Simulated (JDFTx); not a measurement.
## Geometry relaxation, with input and output: Ti (part 2 of 2)

Continued. System: Ti (2 atoms in the cell). Method: Kohn-Sham DFT of a periodic cell, revPBE, SG15-PBE-1.2, no spin polarisation (JDFTx 1.7.0 (patched build)); cutoff 1088.45 eV, 3×3×2 k-mesh, fermi-dirac of 0.05 eV. The structure derives from an entry of the Crystallography Open Database. The settings are looser than a standard set-up, so the numbers are not reference values.

Geometry of the input (Å; fractional positions):
```
2.9500  0.0000  0.0000
-1.4750  2.5548  0.0000
0.0000  0.0000  4.6800
Ti 0.6667  0.3333  0.7500
Ti 0.3333  0.6667  0.2500
```

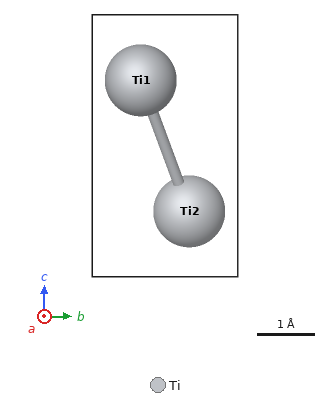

*The geometry at step 3 of the log (ball-and-stick view of the cell of the calculation, along the a axis; atoms are numbered from 1 in the order of the input).*

**Log, continued**
```
# Forces in Cartesian coordinates:
force Ti  -0.000000000000000   0.000000000000000   0.000000000000000 1
force Ti  -0.000000000000000  -0.000000000000000   0.000000000000000 1

# Energy components:
   Eewald =      -84.5457591773888311
       EH =       23.5418640970478172
     Eloc =      -72.8077122315155378
      Enl =      -11.0827848775493507
      Exc =      -14.3445320654990010
       KE =       43.8157202024488299
-------------------------------------
     Etot =     -115.4232040524561000
       TS =        0.0002341214854582
-------------------------------------
        F =     -115.4234381739415625

LatticeMinimize: Iter:   1  F: -115.423438173941562  |grad|_K:  3.182e-03  alpha:  3.000e+00  linmin: -1.000e+00

-------- Electronic minimization -----------
Will mix electronic density at each iteration.
	FillingsUpdate:  mu: +0.489781921  nElectrons: 24.000000
	FillingsUpdate:  mu: +0.491406624  nElectrons: 24.000000
SCF: Cycle:  0   F: -115.422909264330741   dF: -6.927e-03   |Residual|: 4.983e-02   |deigs|: 4.454e-04
	FillingsUpdate:  mu: +0.491475684  nElectrons: 24.000000
SCF: Cycle:  1   F: -115.423467783145497   dF: -5.585e-04   |Residual|: 1.745e-02   |deigs|: 1.489e-03
	FillingsUpdate:  mu: +0.491254770  nElectrons: 24.000000
[... 13 further cycles ...]
SCF: Cycle: 15   F: -115.423561902893837   dF: -7.348e-10   |Residual|: 3.999e-06   |deigs|: 2.762e-05
	FillingsUpdate:  mu: +0.491359584  nElectrons: 24.000000
SCF: Cycle: 16   F: -115.423561903380815   dF: -4.870e-10   |Residual|: 6.795e-06   |deigs|: 2.971e-05
SCF: Converged (|Delta E|<1.000000e-09 for 2 iters).

Setting wave functions to eigenvectors of Hamiltonian
# Lattice vectors:
R =
[      5.60248     -2.80124            0  ]
[            0      4.85189            0  ]
[            0            0      8.74234  ]
unit cell volume = 237.64

# Strain tensor in Cartesian coordinates:
[   0.00498522            0            0  ]
[            0   0.00498522            0  ]
[            0            0   -0.0114859  ]

# Stress tensor in Cartesian coordinates [Eh/a0^3]:
[  -1.0726e-05            0            0  ]
[            0  -1.0726e-05            0  ]
[            0            0 -4.12348e-06  ]

# Ionic positions in cartesian coordinates:
ion Ti   2.801241562813074   1.617297570383310   6.556753342634064 1
ion Ti   0.000000000000000   3.234595140766621   2.185584447544688 1

# Forces in Cartesian coordinates:
force Ti   0.000000000000000   0.000000000000000   0.000000000000000 1
force Ti  -0.000000000000000  -0.000000000000000   0.000000000000000 1

# Energy components:
   Eewald =      -84.5720807197884454
       EH =       23.5273347278325531
     Eloc =      -72.7659350483634739
      Enl =      -11.0798922532167481
      Exc =      -14.3447853422527576
       KE =       43.8119587817535390
-------------------------------------
     Etot =     -115.4233998540353241
       TS =        0.0001620493454960
-------------------------------------
        F =     -115.4235619033808149

LatticeMinimize: Iter:   2  F: -115.423561903380815  |grad|_K:  6.028e-04  alpha:  1.000e+00  linmin: -2.814e-01

-------- Electronic minimization -----------
Will mix electronic density at each iteration.
	FillingsUpdate:  mu: +0.491359584  nElectrons: 24.000000
	FillingsUpdate:  mu: +0.487775635  nElectrons: 24.000000
SCF: Cycle:  0   F: -115.423456722394775   dF: -1.372e-04   |Residual|: 1.453e-02   |deigs|: 2.912e-05
	FillingsUpdate:  mu: +0.488995467  nElectrons: 24.000000
SCF: Cycle:  1   F: -115.423547704944880   dF: -9.098e-05   |Residual|: 5.288e-03   |deigs|: 2.457e-03
	FillingsUpdate:  mu: +0.489511694  nElectrons: 24.000000
[... 9 further cycles ...]
SCF: Cycle: 11   F: -115.423564422679064   dF: -7.486e-10   |Residual|: 1.649e-05   |deigs|: 3.044e-05
	FillingsUpdate:  mu: +0.489249696  nElectrons: 24.000000
SCF: Cycle: 12   F: -115.423564423332991   dF: -6.539e-10   |Residual|: 1.037e-05   |deigs|: 3.475e-05
SCF: Converged (|Delta E|<1.000000e-09 for 2 iters).

Setting wave functions to eigenvectors of Hamiltonian
# Lattice vectors:
R =
[      5.61111     -2.80555            0  ]
[            0      4.85936            0  ]
[            0            0      8.74767  ]
unit cell volume = 238.517

# Strain tensor in Cartesian coordinates:
[   0.00653195            0            0  ]
[            0   0.00653195            0  ]
[            0            0   -0.0108832  ]

# Stress tensor in Cartesian coordinates [Eh/a0^3]:
[  3.74613e-06            0            0  ]
[            0  3.74613e-06            0  ]
[            0            0  6.62454e-06  ]

# Ionic positions in cartesian coordinates:
ion Ti   2.805552837609574   1.619786686047749   6.560751032798204 1
ion Ti   0.000000000000000   3.239573372095498   2.186917010932734 1

# Forces in Cartesian coordinates:
force Ti   0.000000000000000   0.000000000000000  -0.000000000000000 1
force Ti  -0.000000000000000   0.000000000000000   0.000000000000000 1

# Energy components:
   Eewald =      -84.4672897250962365
       EH =       23.5764878618058340
     Eloc =      -72.9153380102165016
      Enl =      -11.0793761509669686
      Exc =      -14.3420268027951607
       KE =       43.8041355279051885
-------------------------------------
     Etot =     -115.4234072993638307
       TS =        0.0001571239691589
-------------------------------------
        F =     -115.4235644233329907

LatticeMinimize: Iter:   3  F: -115.423564423332991  |grad|_K:  3.265e-04  alpha:  1.000e+00  linmin:  8.121e-01

-------- Electronic minimization -----------
Will mix electronic density at each iteration.
	FillingsUpdate:  mu: +0.489249696  nElectrons: 24.000000
	FillingsUpdate:  mu: +0.490539884  nElectrons: 24.000000
SCF: Cycle:  0   F: -115.423550784826404   dF: -1.544e-05   |Residual|: 5.180e-03   |deigs|: 2.800e-05
	FillingsUpdate:  mu: +0.490108934  nElectrons: 24.000000
SCF: Cycle:  1   F: -115.423562078188510   dF: -1.129e-05   |Residual|: 1.937e-03   |deigs|: 8.984e-04
	FillingsUpdate:  mu: +0.489911670  nElectrons: 24.000000
[... 10 further cycles ...]
SCF: Cycle: 12   F: -115.423565112241420   dF: -8.342e-10   |Residual|: 2.642e-05   |deigs|: 1.074e-05
	FillingsUpdate:  mu: +0.490029878  nElectrons: 24.000000
SCF: Cycle: 13   F: -115.423565112360620   dF: -1.192e-10   |Residual|: 2.500e-05   |deigs|: 1.050e-05
SCF: Converged (|Delta E|<1.000000e-09 for 2 iters).

Setting wave functions to eigenvectors of Hamiltonian
# Lattice vectors:
R =
[      5.60914     -2.80457            0  ]
[            0      4.85766            0  ]
[            0            0      8.74228  ]
unit cell volume = 238.203

# Strain tensor in Cartesian coordinates:
[   0.00617964            0            0  ]
[            0   0.00617964            0  ]
[            0            0   -0.0114929  ]

# Stress tensor in Cartesian coordinates [Eh/a0^3]:
[   2.9861e-07            0            0  ]
[            0   2.9861e-07            0  ]
[            0            0  5.96256e-07  ]

# Ionic positions in cartesian coordinates:
ion Ti   2.804570832821363   1.619219725318900   6.556707195814194 1
ion Ti  -0.000000000000000   3.238439450637800   2.185569065271398 1

# Forces in Cartesian coordinates:
force Ti  -0.000000000000000   0.000000000000000   0.000000000000000 1
force Ti   0.000000000000000   0.000000000000000   0.000000000000000 1

# Energy components:
   Eewald =      -84.5040911178772518
       EH =       23.5593365075707339
     Eloc =      -72.8630060850885712
      Enl =      -11.0795199473211738
      Exc =      -14.3430127050207137
       KE =       43.8068847499503278
-------------------------------------
     Etot =     -115.4234085977866329
       TS =        0.0001565145739928
-------------------------------------
        F =     -115.4235651123606203

LatticeMinimize: Iter:   4  F: -115.423565112360620  |grad|_K:  2.808e-05  alpha:  1.000e+00  linmin: -9.982e-01

-------- Electronic minimization -----------
Will mix electronic density at each iteration.
	FillingsUpdate:  mu: +0.490029878  nElectrons: 24.000000
	FillingsUpdate:  mu: +0.490150513  nElectrons: 24.000000
SCF: Cycle:  0   F: -115.423564966942124   dF: -1.240e-07   |Residual|: 4.467e-04   |deigs|: 1.263e-05
	FillingsUpdate:  mu: +0.490112981  nElectrons: 24.000000
SCF: Cycle:  1   F: -115.423565070386658   dF: -1.034e-07   |Residual|: 1.818e-04   |deigs|: 8.051e-05
	FillingsUpdate:  mu: +0.490090560  nElectrons: 24.000000
[... 2 further cycles ...]
SCF: Cycle:  4   F: -115.423565094533799   dF: -2.483e-10   |Residual|: 1.748e-05   |deigs|: 1.327e-05
	FillingsUpdate:  mu: +0.490101875  nElectrons: 24.000000
SCF: Cycle:  5   F: -115.423565094820901   dF: -2.871e-10   |Residual|: 3.141e-06   |deigs|: 4.972e-05
SCF: Converged (|Delta E|<1.000000e-09 for 2 iters).

Setting wave functions to eigenvectors of Hamiltonian
LatticeMinimize: 	Wolfe criterion not satisfied: alpha: 1  (E-E0)/|gdotd0|: 1.43094  gdotd/gdotd0: -2.12275 (taking cubic step)

-------- Electronic minimization -----------
Will mix electronic density at each iteration.
	FillingsUpdate:  mu: +0.490101875  nElectrons: 24.000000
	FillingsUpdate:  mu: +0.490003085  nElectrons: 24.000000
SCF: Cycle:  0   F: -115.423565026896910   dF: -9.676e-08   |Residual|: 3.741e-04   |deigs|: 3.214e-05
	FillingsUpdate:  mu: +0.490033272  nElectrons: 24.000000
SCF: Cycle:  1   F: -115.423565095554054   dF: -6.866e-08   |Residual|: 1.536e-04   |deigs|: 6.317e-05
	FillingsUpdate:  mu: +0.490051576  nElectrons: 24.000000
[... 2 further cycles ...]
SCF: Cycle:  4   F: -115.423565111368845   dF: -1.783e-10   |Residual|: 1.363e-05   |deigs|: 1.411e-05
	FillingsUpdate:  mu: +0.490042338  nElectrons: 24.000000
SCF: Cycle:  5   F: -115.423565111502143   dF: -1.333e-10   |Residual|: 3.033e-06   |deigs|: 1.177e-05
SCF: Converged (|Delta E|<1.000000e-09 for 2 iters).

Setting wave functions to eigenvectors of Hamiltonian
LatticeMinimize: 	Wolfe criterion not satisfied: alpha: 0.130567  (E-E0)/|gdotd0|: 0.0700372  gdotd/gdotd0: -0.951781 (taking cubic step)

-------- Electronic minimization -----------
Will mix electronic density at each iteration.
	FillingsUpdate:  mu: +0.490042338  nElectrons: 24.000000
	FillingsUpdate:  mu: +0.490031664  nElectrons: 24.000000
SCF: Cycle:  0   F: -115.423565110732113   dF: -1.324e-10   |Residual|: 3.337e-06   |deigs|: 1.006e-05
	FillingsUpdate:  mu: +0.490031905  nElectrons: 24.000000
SCF: Cycle:  1   F: -115.423565112198986   dF: -1.467e-09   |Residual|: 3.989e-05   |deigs|: 1.715e-05
	FillingsUpdate:  mu: +0.490031772  nElectrons: 24.000000
[... 2 further cycles ...]
SCF: Cycle:  4   F: -115.423565111930145   dF: -1.883e-11   |Residual|: 4.079e-05   |deigs|: 8.557e-06
	FillingsUpdate:  mu: +0.490034784  nElectrons: 24.000000
SCF: Cycle:  5   F: -115.423565112756464   dF: -8.263e-10   |Residual|: 1.245e-05   |deigs|: 4.081e-05
SCF: Converged (|Delta E|<1.000000e-09 for 2 iters).

Setting wave functions to eigenvectors of Hamiltonian
# Lattice vectors:
R =
[      5.60914     -2.80457            0  ]
[            0      4.85766            0  ]
[            0            0      8.74226  ]
unit cell volume = 238.203

# Strain tensor in Cartesian coordinates:
[   0.00617881            0            0  ]
[            0   0.00617881            0  ]
[            0            0   -0.0114945  ]

# Stress tensor in Cartesian coordinates [Eh/a0^3]:
[ -3.43862e-07            0            0  ]
[            0 -3.43862e-07            0  ]
[            0            0  -2.5728e-07  ]

# Ionic positions in cartesian coordinates:
ion Ti   2.804568527233758   1.619218394187275   6.556696441868001 1
ion Ti   0.000000000000000   3.238436788374552   2.185565480622667 1

# Forces in Cartesian coordinates:
force Ti   0.000000000000000  -0.000000000000000   0.000000000000000 1
force Ti  -0.000000000000000   0.000000000000000   0.000000000000000 1

# Energy components:
   Eewald =      -84.5041827683611331
       EH =       23.5591566756214590
     Eloc =      -72.8626584459379814
      Enl =      -11.0794538304710137
      Exc =      -14.3429901814002818
       KE =       43.8067198936800821
-------------------------------------
     Etot =     -115.4234086568688724
       TS =        0.0001564558875971
-------------------------------------
        F =     -115.4235651127564637

LatticeMinimize: Iter:   5  F: -115.423565112756464  |grad|_K:  2.115e-05  alpha:  2.850e-02  linmin:  8.929e-01
LatticeMinimize: Converged (|Delta F|<1.000000e-06 for 2 iters).

Dumping 'run.eigStats' ...
	eMin: -1.600477 at state 0 ( [ +0.000000 +0.000000 +0.000000 ] spin 0 )
	HOMO: +0.482819 at state 5 ( [ +0.333333 +0.333333 +0.500000 ] spin 0 )
	mu  : +0.490035
	LUMO: +0.496449 at state 1 ( [ +0.000000 +0.000000 +0.500000 ] spin 0 )
	eMax: +0.612126 at state 4 ( [ +0.333333 +0.333333 +0.000000 ] spin 0 )
	HOMO-LUMO gap: +0.013630
	Optical gap  : +0.044584 at state 3 ( [ +0.000000 +0.333333 +0.500000 ] spin 0 )
Done!
```

**Trajectory as extended XYZ (Å, eV, eV/Å), 6 frames, from step=0 to step=5**
```
2
Lattice="2.9500 0.0000 0.0000 -1.4750 2.5548 0.0000 0.0000 0.0000 4.6800" Properties=species:S:1:pos:R:3:forces:R:3 step=0 energy=-3140.83074
Ti    1.4750    0.8516    3.5100    0.0000   0.0000   0.0000
Ti    0.0000    1.7032    1.1700    0.0000   0.0000   0.0000
2
Lattice="2.9519 0.0000 0.0000 -1.4759 2.5564 0.0000 0.0000 0.0000 4.6729" Properties=species:S:1:pos:R:3:forces:R:3 step=1 energy=-3140.83176
Ti    1.4760    0.8521    3.5047    0.0000   0.0000   0.0000
Ti    0.0000    1.7043    1.1682    0.0000   0.0000   0.0000
2
Lattice="2.9647 0.0000 0.0000 -1.4824 2.5675 0.0000 0.0000 0.0000 4.6262" Properties=species:S:1:pos:R:3:forces:R:3 step=2 energy=-3140.83512
Ti    1.4824    0.8558    3.4697    0.0000   0.0000   0.0000
Ti    0.0000    1.7117    1.1566    0.0000   0.0000   0.0000
2
Lattice="2.9693 0.0000 0.0000 -1.4846 2.5715 0.0000 0.0000 0.0000 4.6291" Properties=species:S:1:pos:R:3:forces:R:3 step=3 energy=-3140.83519
Ti    1.4846    0.8572    3.4718    0.0000   0.0000   0.0000
Ti    0.0000    1.7143    1.1573    0.0000   0.0000   0.0000
2
Lattice="2.9682 0.0000 0.0000 -1.4841 2.5706 0.0000 0.0000 0.0000 4.6262" Properties=species:S:1:pos:R:3:forces:R:3 step=4 energy=-3140.83521
Ti    1.4841    0.8569    3.4697    0.0000   0.0000   0.0000
Ti    0.0000    1.7137    1.1566    0.0000   0.0000   0.0000
2
Lattice="2.9682 0.0000 0.0000 -1.4841 2.5706 0.0000 0.0000 0.0000 4.6262" Properties=species:S:1:pos:R:3:forces:R:3 step=5 energy=-3140.83521
Ti    1.4841    0.8569    3.4697    0.0000   0.0000   0.0000
Ti    0.0000    1.7137    1.1566    0.0000   0.0000   0.0000
```

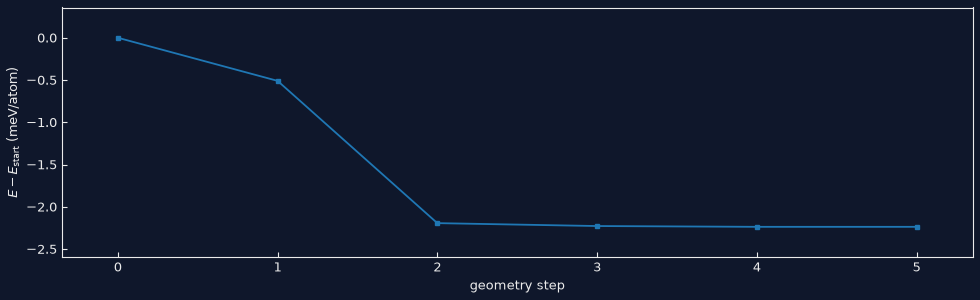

*Progress of the relaxation, step by step (steps are counted from 0).*

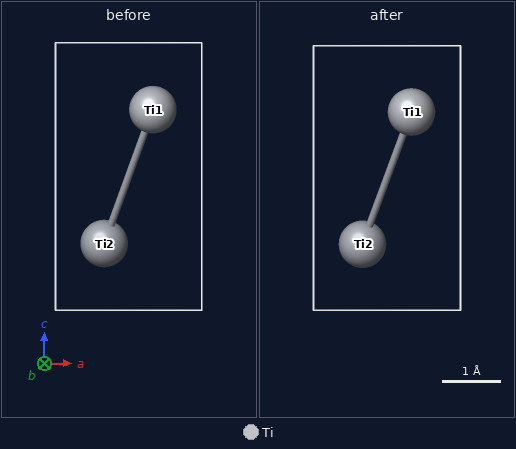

*Before (left) and after (right) the relaxation, at one scale (ball-and-stick view of the cell of the calculation, along the b axis).*

Over 5 geometry steps the energy falls by 2.2 meV per atom. All forces vanish by symmetry, so only the cell relaxes. No atom moves by more than 0.005 Å relative to the cell. The drawn cell changes as follows: a = b 2.950 → 2.968 Å (+0.6 %), c 4.680 → 4.626 Å (−1.1 %); the volume changes by +0.1 %. Distances before and after: Ti1–Ti1 2.950 → 2.968 Å, Ti1–Ti2 2.894 → 2.879 Å. The space group stays P6_3/mmc (No. 194). (Atoms are counted from 1 in the order of the input.)

The command was `jdftx -c 1 -i Ti.in -o Ti.out`.
